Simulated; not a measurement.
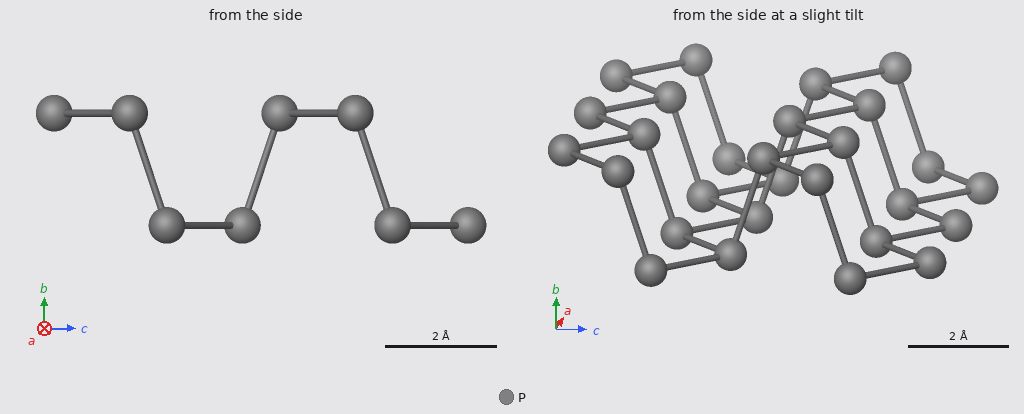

A ball-and-stick picture of a periodic sheet, seen from the side and from the side at a slight tilt. The surface normal points up in side views; the vacuum is left out. 3×2 cells are drawn in the plane, with atoms at the edges repeated.

The cell holds 4 P.

Q: Estimate the thickness.

A: About 2.0 Å from the lowest to the highest atom.

Q: Give the sequence of planes from the top.

A: Two planes: P / P.

Q: What bonds hold it together?

A: Each P is bonded to three P in a trigonal pyramidal arrangement at about 2.1 Å. The contacts within bonding distance build P layers parallel to the surface.

Starting structure: a structure listed in the Materials Project. The cell was then strained or its atoms displaced on purpose. The program was used for an electronic-structure calculation on it.

At this level of theory the run's own cell isn't at rest (forces up to 1.9 eV/Å), so its distances can differ from those at equilibrium, the more so the softer the solid.

Time and hardware: the PBEsol single point behind this (4 atoms in its input) took 3.8 s of wall time on 2 threads of AMD EPYC 7R43 (Zen 3), with a peak memory of 0.65 GiB. The host was shared, and the program was a development build.
